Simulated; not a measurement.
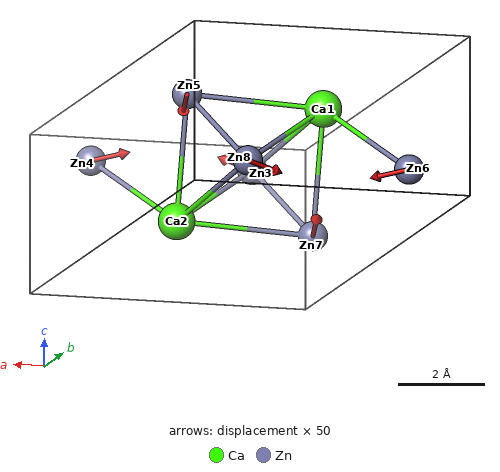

A relaxation of a crystal of CaZn3 (built on the database_194 type). The starting structure is drawn; red arrows show the displacements (the part carried along by the change of the cell is left out), magnified 50 times.

A ball-and-stick model of the cell of the calculation, seen from a free direction.

Case: structure listed in a database for this formula (P6_3/mmc, No. 194).

Computed with DFT PBE, scalar-relativistic, plane waves, PAW. Set-up: plane-wave cutoff 420 eV; k-point mesh 6 × 6 × 10; occupations gaussian; smearing width 0.1 eV; no spin polarisation; cell and atoms relaxed; force threshold 0.01 eV/Å; at most 80 steps.

**Which element moves most?**

Zinc: up to 0.020 Å, against 0.000 Å for calcium.

**Describe the change and its energy.**

The largest moves relative to the cell, 0.020 Å, are those of Zn3, Zn4, Zn5, Zn6, Zn7 and Zn8. Zn4 goes along [−1 1 0]. Ca stays in place. Cell: a = b 6.488 → 6.542 Å (+0.8 %), c 4.338 → 4.390 Å (+1.2 %). Volume +2.9 %. Near-neighbour distances that change, for instance: Zn3–Zn4 2.691 → 2.749 Å, Zn3–Zn6 2.668 → 2.709 Å, Ca1–Zn3 3.260 → 3.285 Å, Ca1–Zn6 3.084 → 3.101 Å. The space group stays P6_3/mmc (No. 194). The energy falls by 4.3 meV per atom in 4 accepted moves (5 points after the start). Largest force component: 0.18 eV/Å at the start, under 0.0001 eV/Å at the end. Pressure: 1.76 GPa at the start and 0.00 GPa at the end. At 1 point the geometry stayed and the basis and grid were re-selected for the new cell (energy shift of 0.2 meV per atom at most each time). The run took 4.3 min on 1 thread of Arm Neoverse N1, on a shared host, peak memory 0.57 GiB.
